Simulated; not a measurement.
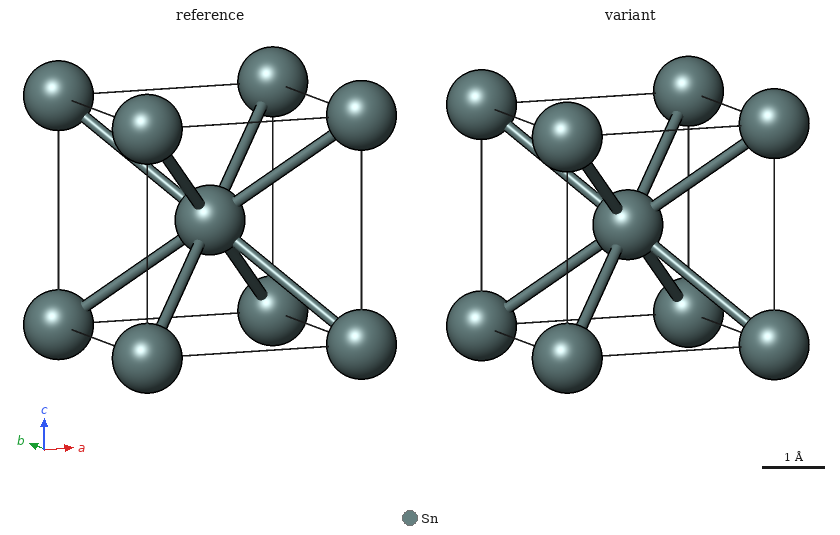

Left: a symmetric starting cell of Sn. Right: the same structure after one change, at the same scale. A ball-and-stick model of the conventional cell (2 times the calculation's cell), seen slightly off an axis. Lengths and directions refer to the drawn axes.

These are results of DFT PBEsol, scalar-relativistic, plane waves, PAW, not measurements. (plane-wave cutoff 420 eV; k-point mesh 16 × 16 × 16; occupations gaussian; smearing width 0.1 eV; no spin polarisation)

Q: What was changed?

A: All lengths are scaled by −3.4 % (volume −9.9 %), the atoms keeping their fractional coordinates. No relaxation follows. The starting cell wasn't computed here and needn't be at equilibrium, so the pressure needn't be due to the change alone.

Q: How do the computed properties respond?

A: The pressure is 4.3 GPa (not all of it need come from the change, since the unchanged cell can be under pressure at this level too). All forces vanish by symmetry. Some distances before and after: Sn–Sn 3.282 → 3.170 Å. The space group stays Im-3m (No. 229).

The PBEsol single point behind this took 10 s of wall time on one thread (processor not recorded). Launch command: `dft run input.yaml --threads 1 --pin off --max-ram 1331MiB --backend cpu --events-out ev --progress --plain --runs-dir out`. The program was a development build.
